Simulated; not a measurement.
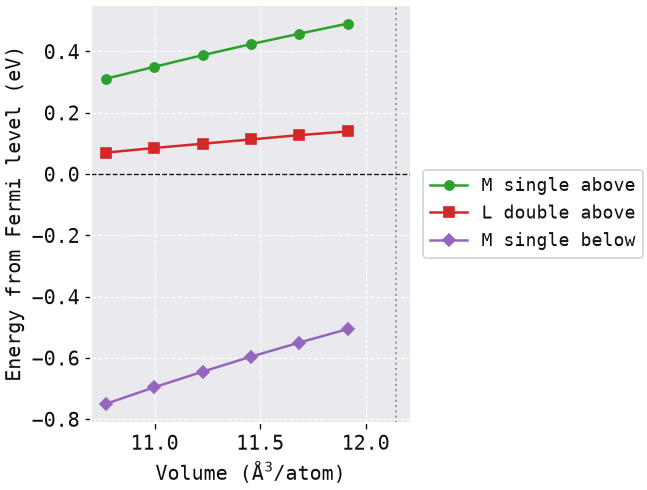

Levels at named k points against volume, from the Fermi level of each run. Each is named by its point, its degeneracy (spin aside) and its side of the Fermi level at the middle volume, where it is the nearest level on that side. One run is left out (dotted line).

System: Cu, space group P6_3/mmc, 4 atoms in the cell. The cell is scaled at fixed shape and fractional positions; at the middle volume, a = 2.531 Å, c = 8.262 Å (hexagonal axes). Method: LDA, all-electron LAPW, no spin polarisation, no spin-orbit coupling, 12×12×4 k mesh, Fermi-Dirac smearing of 0.05 eV.

```
       volume  M single above (eV)  L double above (eV)  M single below (eV)
10.77 Å³/atom                 0.31                 0.07                −0.75
11.00 Å³/atom                 0.35                 0.09                −0.70
11.23 Å³/atom                 0.39                 0.10                −0.65
11.46 Å³/atom                 0.42                 0.11                −0.60
11.69 Å³/atom                 0.46                 0.13                −0.55
11.91 Å³/atom                 0.49                 0.14                −0.51
```

### Estimate the levels at 12.14 Å³/atom.

Fits against the logarithm of the volume give +0.53 eV for M single above, +0.15 eV for L double above and −0.46 eV for M single below. The run gives +0.52, +0.15 and −0.47 eV; the largest miss is under 0.01 eV.

This isn't the form of Cu at room conditions, which is fcc. The k mesh is thin for a metal, so its Fermi level is uncertain. The Fermi level is that of this mesh and smearing. The pressure runs from 2 to −16 GPa along the series.

Wall-clock times with 4 atoms in the input: LDA single point (6 runs), 22 to 23 s each on 2 threads of Arm Neoverse V1; LDA band structure, 29 s on 2 threads of Arm Neoverse V2. Launch command: `dft run input.yaml --threads 2 --pin off --max-ram 8192MiB --backend cpu --events-out ev --progress --plain --runs-dir out`. The times give a sense of scale, and aren't a controlled comparison. The hosts were shared with other jobs. The program was a development build.
